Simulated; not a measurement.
# Two runs on NiSi

System: NiSi (Pnma, 8 atoms in the cell).
Method of the first run: DFT PBE, scalar-relativistic, plane waves, PAW, no spin polarisation.

The structure derives from an entry of the Crystallography Open Database. Text and figures count atoms from 1; the logs count them from 0 in places.

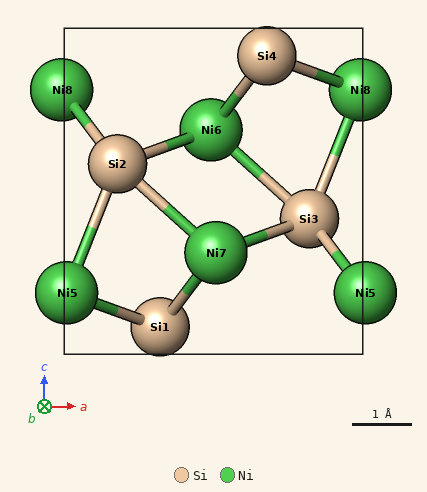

**Figure 1.** The starting structure (ball-and-stick view of the cell of the calculation, along the b axis; atoms are numbered from 1 in the order of the input).

### The input, the first run
```yaml
crystal:
  lattice:
    - [5.1020213656, 0.0, 0.0]
    - [0.0, 3.341391803, 0.0]
    - [0.0, 0.0, 5.5629453088]
  atoms:
    - { symbol: Si, position: [0.3212470394, 0.75, 0.0840781295] }
    - { symbol: Si, position: [0.1787529606, 0.25, 0.5840781295] }
    - { symbol: Si, position: [0.8212470394, 0.75, 0.4159218705] }
    - { symbol: Si, position: [0.6787529606, 0.25, 0.9159218705] }
    - { symbol: Ni, position: [0.0082175806, 0.25, 0.1884869325] }
    - { symbol: Ni, position: [0.4917824194, 0.75, 0.6884869325] }
    - { symbol: Ni, position: [0.5082175806, 0.25, 0.3115130675] }
    - { symbol: Ni, position: [0.9917824194, 0.75, 0.8115130675] }
basis:
  ecutwfc: 420
kpoints:
  mp_grid: { grid: [8, 10, 6] }
hamiltonian:
  xc: pbe
scf:
  occupations: { method: gaussian, width: 0.1 }
output:
  forces: true
  stress: true
  eigenvalues: true
relax:
  adjacent_minimum: "off"
  f_tol: 0.01
  max_steps: 30
  cell: { stress_tol: 0.1, fix: [volume] }
```

Launched with:
```bash
dft run input.yaml --threads 2 --pin off --max-ram 5120MiB --backend cpu --events-out ev --progress --plain --runs-dir out
```

Hardware: 2 threads of Intel Xeon (Sapphire Rapids), 64 GiB of memory available, shared host.

### Output, shortened to warnings, some set-up lines, iterations and results (the first run)
```
Basis set: ecut = 420 eV, 1865 PW (Γ), exchange–correlation on 72×48×80 points (8 copies of the dense FFT grid, shifted against one another)
Symmetry: 8 space group operations
k-points: 120 of 480
Initial density: superposition of atomic densities (neutral atoms: chi_scale 0, normalization atom), corrected by the library's trained network
[...]
SCF iter   1: F=—  HF=-25906.110801 eV  |F-HF|=—  |Δ(HF+E_count)|=         —  Δρ=3.70e-3  dr2=3.11e-3  ethr=1.77e-3  ⟨swp⟩=7.1  Hψ=24704  notcnv=0  defer=12
SCF iter   2: F=—  HF=-25906.110884 eV  |F-HF|=—  |Δ(HF+E_count)|=   8.35e-5  Δρ=2.07e-3  dr2=1.44e-3  ethr=3.53e-6  ⟨swp⟩=2.0  Hψ=12501  notcnv=0  defer=17
SCF iter   3: F=—  HF=-25906.110972 eV  |F-HF|=—  |Δ(HF+E_count)|=   8.74e-5  Δρ=7.01e-4  dr2=2.57e-4  ethr=1.64e-6  ⟨swp⟩=2.4  Hψ=8987  notcnv=0  defer=17
SCF iter   4: F=—  HF=-25906.110945 eV  |F-HF|=—  |Δ(HF+E_count)|=   2.64e-5  Δρ=1.84e-4  dr2=2.63e-5  ethr=2.92e-7  ⟨swp⟩=2.2  Hψ=9029  notcnv=0  defer=17
SCF iter   5: F=—  HF=-25906.110934 eV  |F-HF|=—  |Δ(HF+E_count)|=   1.10e-5  Δρ=6.98e-5  dr2=3.68e-6  ethr=2.99e-8  ⟨swp⟩=2.6  Hψ=9381  notcnv=0  defer=17
[... 24 lines ...]
SCF iter   6: F=-25906.113866 eV  HF=-25906.113866 eV  |F-HF|=1.09e-11  |Δ(HF+E_count)|=  7.28e-12  Δρ=4.28e-8  dr2=7.42e-13  ethr=1.00e-12  ⟨swp⟩=1.0  Hψ=6360  notcnv=0
SCF iter   7: F=-25906.113866 eV  HF=-25906.113866 eV  |F-HF|=3.64e-12  |Δ(HF+E_count)|=  7.28e-12  Δρ=2.98e-8  dr2=6.06e-13  ethr=1.00e-12  ⟨swp⟩=1.0  Hψ=6360  notcnv=0
SCF iter   8: F=-25906.113866 eV  HF=-25906.113866 eV  |F-HF|=3.64e-12  |Δ(HF+E_count)|=  1.09e-11  Δρ=1.10e-8  dr2=9.92e-14  ethr=1.00e-12  ⟨swp⟩=1.5  Hψ=13544  notcnv=0
SCF 4 converged in 8 iterations: F = -25906.113866 eV  dr2 = 9.92e-14
relax step   4: F+E_penalty+E_count = -25906.11386551 eV  Δ(F+E_penalty+E_count) = +3.784e-6 eV  max|allowed force component| = 4.656e-3 eV/Å  Δτ_max = 0.0000 Å  P = +5.416 …
basis re-selected at this cell: Δ(F+E_penalty+E_count) = +3.784e-6 eV, ΔP = -0.000 GPa vs the last step (what re-selecting the basis moved, of the pressure what is left beyond the Pulay correction that the steps carried, after the strain that the cell walked since its last selection, with what the …
SCF converged after 8 iterations
Free energy (F): -25906.113866 eV
Harris-Foulkes:  -25906.113866 eV  (|F-HF|=3.64e-12)
Internal energy: -25906.106408 eV  (E = F + TS)
E sigma→0 (E₀):  -25906.110137 eV
Entropy (-TS):   -0.007457 eV (-0.932 meV/atom)
Fermi energy:    15.122896 eV
--- Per-component energies (eV) ---
  E_band       = -1274.547316
  E_kinetic    = 1314.242643
  E_local      = -17734.258061  (includes V_loc(G=0)·N_el)
  E_nonlocal   = 2635.495709
  E_hartree    = 7628.681948
  E_xc         = -571.189838
  E_vxc        = -639.653070  (∫ρ·V_xc dr)
  E_paw        = -8567.514052  (= ΣΔE_a)
  E_vpaw       = -2107.740626  (= ΣTr[D̂ρ^β])
  E_aug_tail   = 0.002152  (compensation charges beyond the density's cutoff)
  E_ewald      = -10611.566909
  E_smearing   = -0.007457  (= −TS)
  E_closure    = 0.000000  (closes the sum)
  Σ components = -25906.113866   (vs F -25906.113866, Δ=0.00e0)
--- Forces (eV/Å), atoms counted from 1 ---
  atom   1  Si     0.00142817     0.00000000     0.00465553
  atom   2  Si    -0.00142817    -0.00000000     0.00465553
  atom   3  Si     0.00142817     0.00000000    -0.00465553
  atom   4  Si    -0.00142817    -0.00000000    -0.00465553
  atom   5  Ni     0.00029575     0.00000000     0.00316770
  atom   6  Ni    -0.00029575     0.00000000     0.00316770
  atom   7  Ni     0.00029575    -0.00000000    -0.00316770
  atom   8  Ni    -0.00029575    -0.00000000    -0.00316770
  max |Σ_I F_I| component: 6.94e-18 eV/Å
--- Stress (GPa, compression-positive) ---
        5.403065      -0.000000      -0.000000
       -0.000000       5.405541      -0.000000
       -0.000000      -0.000000       5.439167
  P = ⅓ Tr σ = 5.4159 GPa (54.159 kbar)
--- Relaxed structure (3 steps of the walk, 3 accepted, 1 SCFs on fresh bases) ---
  F+E_penalty+E_count = -25906.11386551 eV   max|allowed force component| = 4.656e-3 eV/Å   (the final SCF, on the basis selected at the relaxed cell)
  cell:  # Å, volume = 94.8363 Å³
    - [5.103956842140275, 0.0, 0.0]
    - [0.0, 3.349908106802917, 0.0]
[...]
```

For the second run the input was changed thus:
```diff
+  ecutrho_ratio: 4
```

What does this change do to the results?

The energy doesn't change within 0.01 meV per atom. The number of SCF iterations is the same.

### Output, shortened to warnings, some set-up lines, iterations and results (the second run)
```
Basis set: ecut = 420 eV, 1865 PW (Γ), exchange–correlation on 72×48×80 points (8 copies of the dense FFT grid, shifted against one another)
Symmetry: 8 space group operations
k-points: 120 of 480
Initial density: superposition of atomic densities (neutral atoms: chi_scale 0, normalization atom), corrected by the library's trained network
[...]
SCF iter   1: F=—  HF=-25906.110801 eV  |F-HF|=—  |Δ(HF+E_count)|=         —  Δρ=3.70e-3  dr2=3.11e-3  ethr=1.77e-3  ⟨swp⟩=7.1  Hψ=24704  notcnv=0  defer=12
SCF iter   2: F=—  HF=-25906.110884 eV  |F-HF|=—  |Δ(HF+E_count)|=   8.35e-5  Δρ=2.07e-3  dr2=1.44e-3  ethr=3.53e-6  ⟨swp⟩=2.0  Hψ=12501  notcnv=0  defer=17
SCF iter   3: F=—  HF=-25906.110972 eV  |F-HF|=—  |Δ(HF+E_count)|=   8.74e-5  Δρ=7.01e-4  dr2=2.57e-4  ethr=1.64e-6  ⟨swp⟩=2.4  Hψ=8987  notcnv=0  defer=17
SCF iter   4: F=—  HF=-25906.110945 eV  |F-HF|=—  |Δ(HF+E_count)|=   2.64e-5  Δρ=1.84e-4  dr2=2.63e-5  ethr=2.92e-7  ⟨swp⟩=2.2  Hψ=9029  notcnv=0  defer=17
SCF iter   5: F=—  HF=-25906.110934 eV  |F-HF|=—  |Δ(HF+E_count)|=   1.10e-5  Δρ=6.98e-5  dr2=3.68e-6  ethr=2.99e-8  ⟨swp⟩=2.6  Hψ=9381  notcnv=0  defer=17
[... 24 lines ...]
SCF iter   6: F=-25906.113866 eV  HF=-25906.113866 eV  |F-HF|=1.09e-11  |Δ(HF+E_count)|=  7.28e-12  Δρ=4.28e-8  dr2=7.42e-13  ethr=1.00e-12  ⟨swp⟩=1.0  Hψ=6360  notcnv=0
SCF iter   7: F=-25906.113866 eV  HF=-25906.113866 eV  |F-HF|=3.64e-12  |Δ(HF+E_count)|=  7.28e-12  Δρ=2.98e-8  dr2=6.06e-13  ethr=1.00e-12  ⟨swp⟩=1.0  Hψ=6360  notcnv=0
SCF iter   8: F=-25906.113866 eV  HF=-25906.113866 eV  |F-HF|=3.64e-12  |Δ(HF+E_count)|=  1.09e-11  Δρ=1.10e-8  dr2=9.92e-14  ethr=1.00e-12  ⟨swp⟩=1.5  Hψ=13544  notcnv=0
SCF 4 converged in 8 iterations: F = -25906.113866 eV  dr2 = 9.92e-14
relax step   4: F+E_penalty+E_count = -25906.11386551 eV  Δ(F+E_penalty+E_count) = +3.784e-6 eV  max|allowed force component| = 4.656e-3 eV/Å  Δτ_max = 0.0000 Å  P = +5.416 …
basis re-selected at this cell: Δ(F+E_penalty+E_count) = +3.784e-6 eV, ΔP = -0.000 GPa vs the last step (what re-selecting the basis moved, of the pressure what is left beyond the Pulay correction that the steps carried, after the strain that the cell walked since its last selection, with what the …
SCF converged after 8 iterations
Free energy (F): -25906.113866 eV
Harris-Foulkes:  -25906.113866 eV  (|F-HF|=3.64e-12)
Internal energy: -25906.106408 eV  (E = F + TS)
E sigma→0 (E₀):  -25906.110137 eV
Entropy (-TS):   -0.007457 eV (-0.932 meV/atom)
Fermi energy:    15.122896 eV
--- Per-component energies (eV) ---
  E_band       = -1274.547316
  E_kinetic    = 1314.242643
  E_local      = -17734.258061  (includes V_loc(G=0)·N_el)
  E_nonlocal   = 2635.495709
  E_hartree    = 7628.681948
  E_xc         = -571.189838
  E_vxc        = -639.653070  (∫ρ·V_xc dr)
  E_paw        = -8567.514052  (= ΣΔE_a)
  E_vpaw       = -2107.740626  (= ΣTr[D̂ρ^β])
  E_aug_tail   = 0.002152  (compensation charges beyond the density's cutoff)
  E_ewald      = -10611.566909
  E_smearing   = -0.007457  (= −TS)
  E_closure    = 0.000000  (closes the sum)
  Σ components = -25906.113866   (vs F -25906.113866, Δ=0.00e0)
--- Forces (eV/Å), atoms counted from 1 ---
  atom   1  Si     0.00142817     0.00000000     0.00465553
  atom   2  Si    -0.00142817    -0.00000000     0.00465553
  atom   3  Si     0.00142817     0.00000000    -0.00465553
  atom   4  Si    -0.00142817    -0.00000000    -0.00465553
  atom   5  Ni     0.00029575     0.00000000     0.00316770
  atom   6  Ni    -0.00029575     0.00000000     0.00316770
  atom   7  Ni     0.00029575    -0.00000000    -0.00316770
  atom   8  Ni    -0.00029575    -0.00000000    -0.00316770
  max |Σ_I F_I| component: 6.94e-18 eV/Å
--- Stress (GPa, compression-positive) ---
        5.403065      -0.000000      -0.000000
       -0.000000       5.405541      -0.000000
       -0.000000      -0.000000       5.439167
  P = ⅓ Tr σ = 5.4159 GPa (54.159 kbar)
--- Relaxed structure (3 steps of the walk, 3 accepted, 1 SCFs on fresh bases) ---
  F+E_penalty+E_count = -25906.11386551 eV   max|allowed force component| = 4.656e-3 eV/Å   (the final SCF, on the basis selected at the relaxed cell)
  cell:  # Å, volume = 94.8363 Å³
    - [5.103956842140275, 0.0, 0.0]
    - [0.0, 3.349908106802917, 0.0]
[...]
```

### The two runs side by side

| quantity | the first run | the second run |
| --- | --- | --- |
| outcome | converged | converged |
| free energy per atom (eV) | −3238.2642 | −3238.2642 |
| energy per atom, smearing taken to zero (eV) | −3238.2638 | −3238.2638 |
| gap on the mesh (eV) | 0.00 | 0.00 |
| pressure (GPa) | 5.42 | 5.42 |
| largest force (eV/Å) | 0.005 | 0.005 |
| SCF iterations | 26 | 26 |
| irreducible k-points | 120 | 120 |
| wall time (shared host) | 56 s | 55 s |

For both runs: The run has no spin polarisation, so a magnetic state may lie lower. The cell is under a pressure of 5.4 GPa at this level, so it is not at its volume of zero pressure.
